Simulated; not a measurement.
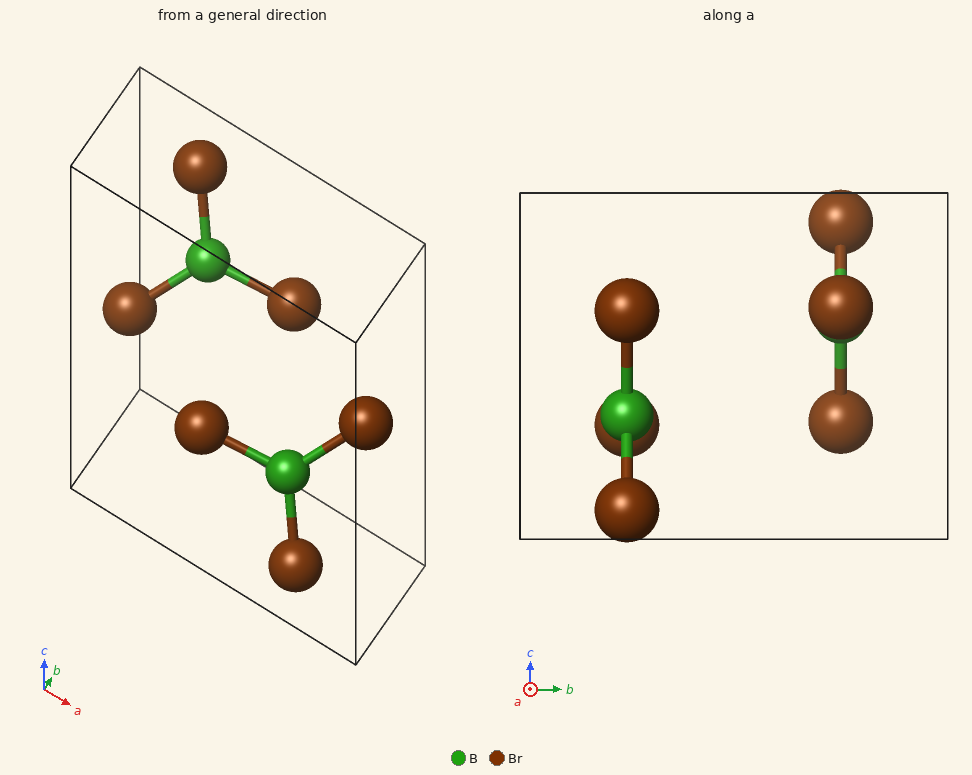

Structure drawing (ball-and-stick), viewed from a general direction and along the a axis. The edges of the conventional unit cell are marked. Finite groups of bonded atoms are drawn whole.

Cell parameters: a = 6.57 Å, b = 7.03 Å, c = 6.57 Å, α = 90.00°, β = 120.00°, γ = 90.00°.

Find the formula by counting the atoms in the cell.

Answer. BBr₃. The cell holds 2 B, 6 Br, counting shared atoms by their share.

State the space group and its number.

Answer. P2_1/m (No. 11), with B on 2e, Br on 2e, Br on 2e and Br on 2e.

To which atoms is each B bonded?

Answer. Three Br in a trigonal planar arrangement at about 1.9 Å.

What is the coordination of Br?

Answer. Each Br has one B at about 1.9 Å.

What kind of network do the bonds form?

Answer. The bonds build separate BBr3 groups.

Source of the structure: a structure as deposited in the Crystallography Open Database. The cell was then strained or its atoms displaced on purpose. The program was used for an electronic-structure calculation on it.

Run time: the PBEsol single point behind this (8 atoms in its input) took 11 s of wall time on 2 threads of AMD EPYC 7R43 (Zen 3), with a peak memory of 0.84 GiB. The host was shared, so the time is rough. The program was a development build.
